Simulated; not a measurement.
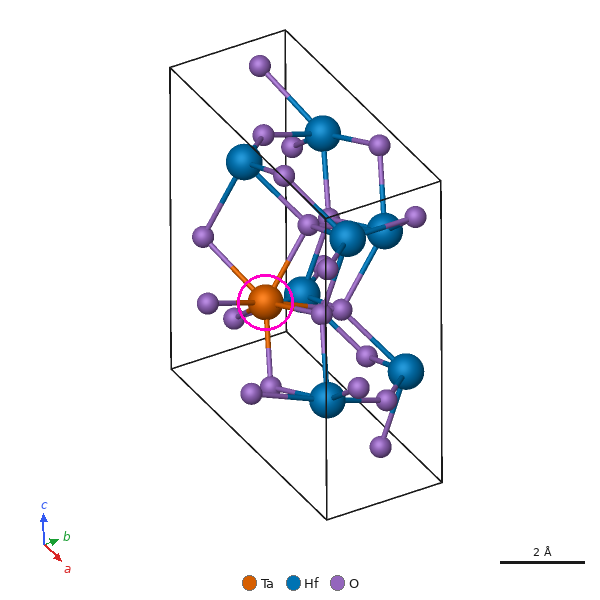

Structure drawing (ball-and-stick), viewed slightly off an axis. One supercell is framed, with atoms on its boundary repeated. The host is HfO2, in a cell of 24 sites, and the cell is neutral. A ring marks the defect's site.

How does this supercell depart from the perfect host?

Tantalum on a hafnium site (a substitutional impurity). It is bonded to seven O at about 2.0 to 2.3 Å. Some metal-metal contacts may not be counted.

All computed values are from the program, DFT PBE, scalar-relativistic, plane waves, PAW. Settings: E_cut = 420 eV, 2×2×2 k-mesh, Gaussian smearing of 0.02 eV, collinear spins.

Does the cell have a net magnetic moment?

Yes, a net moment of 1.0 μB per cell in this solution.

The atoms were relaxed in the host's cell with the program, DFT PBE, scalar-relativistic, plane waves, PAW.

Run time: the PBE relaxation behind this (24 atoms in its input) took 76 s of wall time on 8 threads of Arm Neoverse V2, with a peak memory of 2 GiB. The machine was shared with other jobs. The program was a development build.
